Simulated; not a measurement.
System: CdWO₄.

Input file:

```
crystal:
  lattice:
    - [5.0352751689, 0.0, 0.011427525]
    - [0.0, 5.8957846343, 0.0]
    - [-0.1193016495, 0.0, 5.0675126727]
  atoms:
    - { symbol: Cd, position: [0.5, 0.6925558458, 0.25] }
    - { symbol: Cd, position: [0.5, 0.3074441542, 0.75] }
    - { symbol: W, position: [0.0, 0.1781649657, 0.25] }
    - { symbol: W, position: [0.0, 0.8218350343, 0.75] }
    - { symbol: O, position: [0.2015772856, 0.095907775, 0.9498598089] }
    - { symbol: O, position: [0.7984227144, 0.095907775, 0.5501401911] }
    - { symbol: O, position: [0.7984227144, 0.904092225, 0.0501401911] }
    - { symbol: O, position: [0.2015772856, 0.904092225, 0.4498598089] }
    - { symbol: O, position: [0.2417482203, 0.3695856676, 0.3849210108] }
    - { symbol: O, position: [0.7582517797, 0.3695856676, 0.1150789892] }
    - { symbol: O, position: [0.7582517797, 0.6304143324, 0.6150789892] }
    - { symbol: O, position: [0.2417482203, 0.6304143324, 0.8849210108] }
kpoints:
  mp_grid: { grid: [4, 4, 4] }
  band_path:
    path:
      - [0.0, 0.0, 0.0]
      - [0.0, 0.5, 0.0]
      - [0.0, 0.5, 0.5]
      - [0.0, 0.0, 0.5]
      - [-0.5, 0.0, 0.5]
      - [-0.5, 0.5, 0.5]
      - [-0.5, 0.5, 0.0]
      - [-0.5, 0.0, 0.0]
      - [0.182292, -0.5, 0.432292]
      - [-0.083333, -0.5, 0.203125]
    npoints: 1
hamiltonian:
  xc: hse06
scf:
  occupations: { method: fixed }
  n_extra_bands: 7
output:
  forces: true
  stress: true
  eigenvalues: true
  write_density: true
  write_potential: true
  elf: true
  volumetric_format: npy
```

Launched as:

```sh
dft run input.yaml --threads 8 --pin off --max-ram 20275MiB --backend cpu --events-out ev --progress --plain --runs-dir out
```

Below, planes, directions and counts refer to the conventional cell (a = 5.04 Å, b = 5.90 Å, c = 5.07 Å, α = 90.00°, β = 91.22°, γ = 90.00°).

Space group P2/c; started from the measured structure prototype, which need not be the ambient phase; not relaxed (largest force 0.5 eV/Å).

Computed with an electronic-structure code, DFT, HSE06, plane waves, PAW.

Predict the valence pseudo-density and electron localisation function between the atoms.

W–O (1.79 Å): ρ is about 1.6 e/Å³ halfway; the ELF peaks at about 0.80 in the valence shell of O, 0.5 Å from its nucleus, and drops to about 0.30 between the two atoms.
Cd–O (2.21 Å): ρ is about 0.46 e/Å³ halfway; the ELF peaks at about 0.85 in the valence shell of O, 0.6 Å from its nucleus, and drops to about 0.10 between the two atoms; no localised pair shows between them.
W–O (1.91 Å): the density is about 1.2 e/Å³ at the midpoint; the ELF peaks at about 0.80 in the valence shell of O, 0.6 Å from its nucleus, and drops to about 0.30 between the two atoms.

Does the calculation give a band gap?

It is gapped, with a Kohn–Sham gap of 4.4 eV at the computed k-points, an upper bound to the gap of this method.

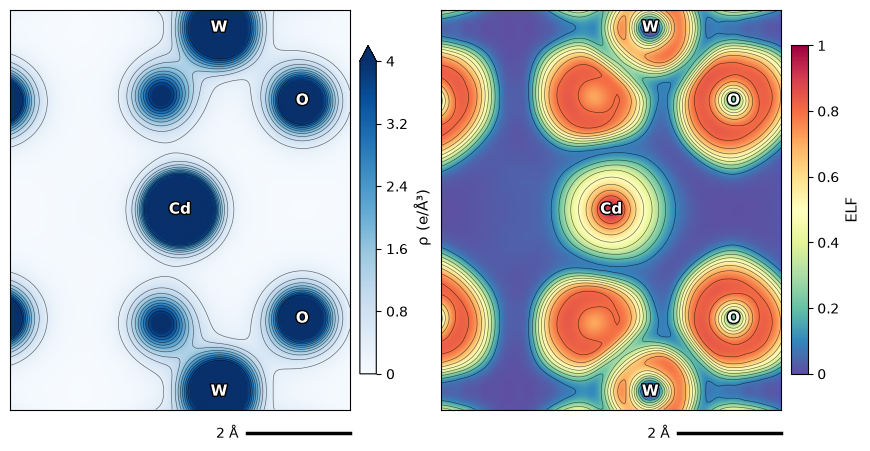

Computed valence pseudo-density and electron localisation function on the (101̄) plane of the conventional cell, in this order. Atoms just off the plane (O, 0.4 Å away) can leave unmarked features too.

The density is the valence pseudo-density of a PAW calculation; it isn't the true density close to the nuclei.

Run time: the HSE06 single point behind this (12 atoms in its input) needed 2.5 min of wall time on 8 threads of Intel Xeon at 2.7 GHz, with a peak memory of 5.5 GiB. The host was shared with other jobs. The program was a development build.
